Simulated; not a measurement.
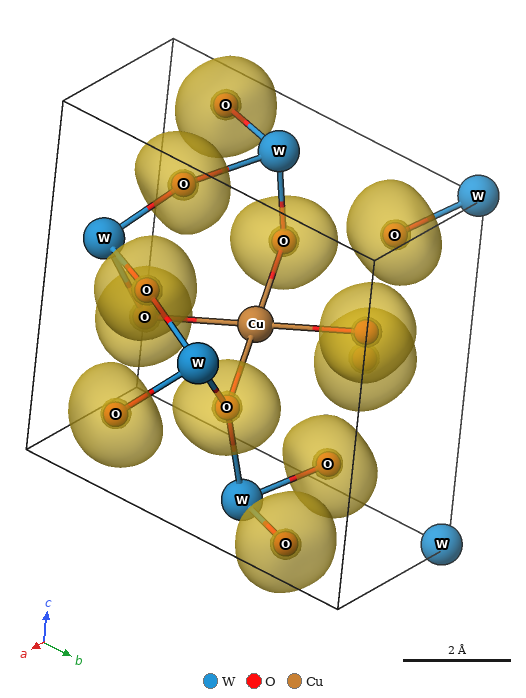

The picture shows: CuW$_{4}$O$_{12}$ (cell with a defect). Isosurface of the electron localisation function at 0.6 (yellow), seen slightly off an axis. Core shells and regions of very low density are left out. Sticks mark near contacts.

The SCF solution may not be the lowest one; the program warned that a starting moment wasn't kept; spin-polarised, but the moments vanished.

Level of theory: DFT PBE, scalar-relativistic, plane waves, PAW.

Core electrons are frozen (PAW), and the valence fields are smoothed inside the atomic spheres.

Describe the localisation domains.

Answer. The surface consists of twelve regions wrapped around O (the valence shell of each), counted in one cell of 17 atoms. Any copies at cell faces, edges or corners count once. Profiles from the grid: W–O (1.83 Å): the ELF peaks at about 0.80 in the valence shell of O, 0.6 Å from its nucleus, and drops to about 0.25 between the two atoms. Cu–O (2.18 Å): the ELF peaks at about 0.80 in the valence shell of O, 0.6 Å from its nucleus, and is about 0.15 at the midpoint: no shared electron pair shows on this line.

Run time: a run of the PBE relaxation behind this (17 atoms in its input) took 8.7 min of wall time on 4 threads of Intel Xeon Platinum 8259CL (Skylake/Cascade Lake), with a peak memory of 1.2 GiB. The host was shared, and the program was a development build.
